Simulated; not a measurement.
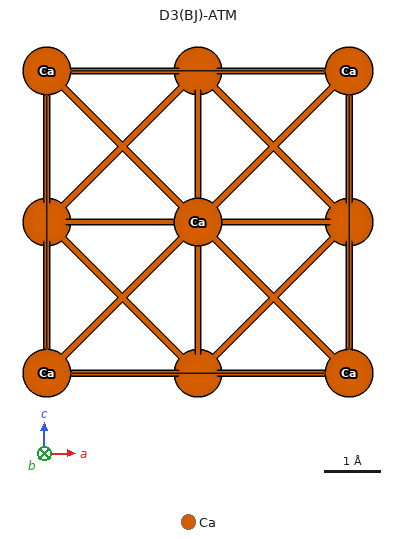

Solid Ca (set up in Fm-3m), relaxed (cell and atoms) with several dispersion corrections. The picture shows the result with D3(BJ)-ATM. A ball-and-stick model of the conventional cell (4 times the calculation's cell), seen along the b axis. Lengths and directions refer to the drawn axes.

Computed with an electronic-structure code: PBE, built-in PAW. Settings: plane-wave cutoff 420 eV; k-point mesh 8 × 8 × 8; occupations fermi-dirac; smearing width 0.05 eV; no spin polarisation; cell and atoms relaxed; force threshold 0.01 eV/Å.

```csv
dispersion correction,volume (Å³/atom),a (Å)
none,?,?
D3(BJ)-ATM,40.258,5.440
D3(BJ),40.116,5.434
D4,41.843,5.511
```

Estimate the missing row from the others, and compare with the calculation.

With none the volume is the largest of the series, above D4 (41.843). The calculation gives 42.131 Å³/atom (a = 5.524 Å). In order of volume: D3(BJ) < D3(BJ)-ATM < D4 < none; the spread is 5.0 %.

Whether another phase lies lower wasn't checked.

Timing: 4 timed runs behind this took 1.8 to 11 s of wall time each, on 2 threads of Arm Neoverse V2. Among them: PBE cell relaxation, 1.8 s; PBE+D3(BJ) cell relaxation, 2.2 s; PBE+D4 cell relaxation, 11 s. This isn't a like-for-like benchmark. The hosts were shared, and the program was a development build.
